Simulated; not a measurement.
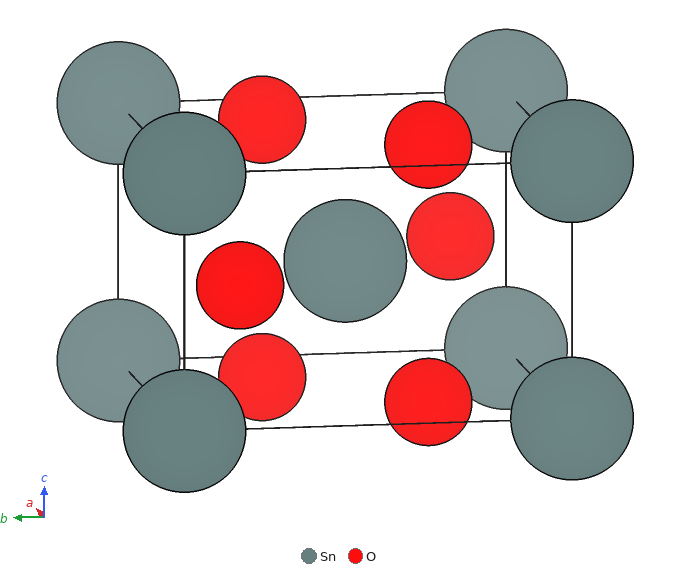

An orthographic spheres-only view of the structure, from a general direction. The lines enclose the conventional unit cell; boundary atoms appear with their images.

SnO$_{2}$, space group Pnnm (No. 58), a = 4.79 Å, b = 4.87 Å, c = 3.24 Å, α = 90.00°, β = 90.00°, γ = 90.00°.

The calculation used an electronic-structure code, DFT r2SCAN, scalar-relativistic, plane waves, PAW, with a basis cut at 500 eV, a 6×6×8 grid in reciprocal space, Gaussian smearing of 0.05 eV, no spin polarisation.

Does it come out as a metal, or with a gap?

A semiconductor at this level, with a gap of 1.40 eV on the k-mesh (the true edges may lie between mesh points, so the gap can be somewhat smaller).

Would the cell expand or shrink if it could?

The computed pressure is -8.2 GPa (stretched: it would shrink). The stress isn't hydrostatic: its largest component is 9.5 GPa in size.

Starting structure: a structure listed in the Materials Project. Earlier steps of the study, as a rule a relaxation of our own, may have changed the cell and positions, so they can lie some per cent off the listed ones. It went into a calculation with the program.

At this level of theory the run's own cell isn't at rest (stretched, at -8 GPa), so its distances can differ from those at equilibrium, the more so the softer the solid.

Time and hardware: a run of the r2SCAN single point behind this (6 atoms in its input) needed 11 s on 2 threads of Arm Neoverse V2, with a peak memory of 0.58 GiB. Command: `dft run input.yaml --threads 2 --pin off --max-ram 5120MiB --backend cpu --events-out ev --progress --plain --runs-dir out`. The host was shared, and the program was a development build.
